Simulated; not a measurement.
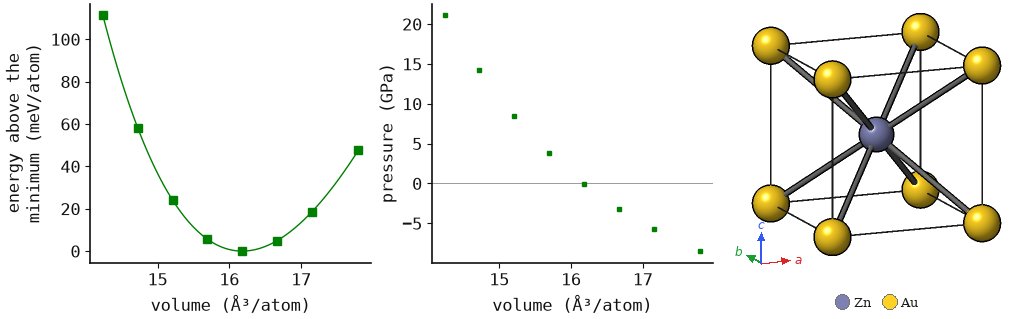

The figure shows the energy above the minimum and pressure against volume for ZnAu, space group Pm-3m (No. 221). The conventional cell is drawn beside the plot.

Cell as given: a = 3.187 Å, b = 3.187 Å, c = 3.187 Å, α = 90.00°, β = 90.00°, γ = 90.00°; 2 atoms.

Calculation: third-order Birch-Murnaghan fit to density functional energies at scaled volumes of the given relaxed cell, shape and atoms relaxed at each volume (as far as symmetry leaves them free); energies count from the fitted minimum; plane waves with PAW datasets, Γ-centred k mesh. Level: PBE, no spin polarisation.

- wave cutoff: 420 eV
- k mesh: 14×14×14
- occupations: Gaussian
- smearing width: 0.1 eV

### How stiff is the solid, and where is its volume at rest?

A third-order Birch–Murnaghan fit gives V0 = 16.18 Å³/atom, B0 = 116 GPa and B′ = 5.5.

### What does the pressure do across the range?

It falls from 21.10 GPa at volume 14.239 Å³/atom to −8.49 GPa at 17.799 Å³/atom, and changes sign near 16.18 Å³/atom.

Wall times with 2 atoms in the input, where recorded: PBE single point (7 runs), 4 to 5.4 s each; PBE cell relaxation, 25 s. They ran on one thread of Arm Neoverse V1. The times give a sense of scale, and aren't a controlled comparison. The hosts were shared with other jobs. The program was a development build.
